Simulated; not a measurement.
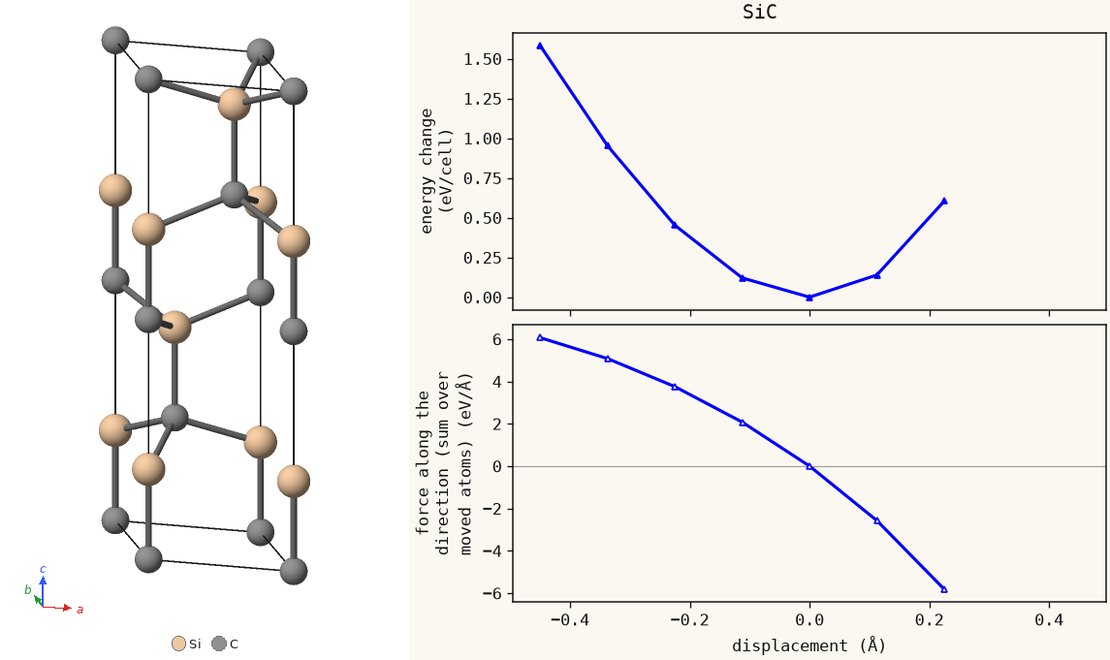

The plot gives the computed energy change and force along the direction (sum over moved atoms) against displacement for SiC, space group P6_3mc (No. 186). The cell is drawn beside the plot.

Starting cell:
```xyz
8
Lattice="3.0757 0.0000 0.0000 -1.5378 2.6636 0.0000 0.0000 0.0000 10.0706" Properties=species:S:1:pos:R:3 pbc="T T T"
Si    1.5378    0.8879    9.4447
Si    0.0000    1.7758    4.4094
Si    0.0000    0.0000    6.9275
Si    0.0000    0.0000    1.8922
C     1.5378    0.8879    7.5510
C     0.0000    1.7758    2.5157
C     0.0000    0.0000    5.0400
C     0.0000    0.0000    0.0046
```

Calculation: one atom of a crystal moved along a line, all else fixed, by plane-wave density functional theory with PAW datasets, free energies less that of the undisturbed cell; scalar-relativistic. Level: r2SCAN, no spin polarisation.

wave cutoff 500 eV; k mesh 12×12×4; occupations Gaussian; smearing width 0.05 eV; k shift (0, 0, 0) (mesh steps); start as given; moved atom 1; direction (0.7071, −0.7071, 0) (Cartesian unit vector).

The points at displacement 0.3375 Å, 0.3938 Å and 0.4500 Å are left out of the plot. What values does the calculation give there?

| displacement (Å) | energy change (eV/cell) | force along the direction (sum over moved atoms) (eV/Å) |
| --- | --- | --- |
| 0.3375 | 1.48 | −10.0 |
| 0.3938 | 2.12 | −12.6 |
| 0.4500 | 2.91 | −15.6 |

Keep in mind: reference crystal is not relaxed.

Time and hardware: 10 of the runs behind this (r2SCAN single point; inputs of 8 atoms) took 3.6 s to 2.3 min of wall time each (median 1.7 min), on 2 threads of AMD EPYC 9R45 (Zen 5) or Intel Xeon at 2.5 GHz (Skylake/Cascade Lake). Launch command: `dft run input.yaml --threads 2 --pin off --max-ram 5120MiB --backend cpu --events-out ev --progress --plain --runs-dir out`. The hosts were shared, and the program was a development build.
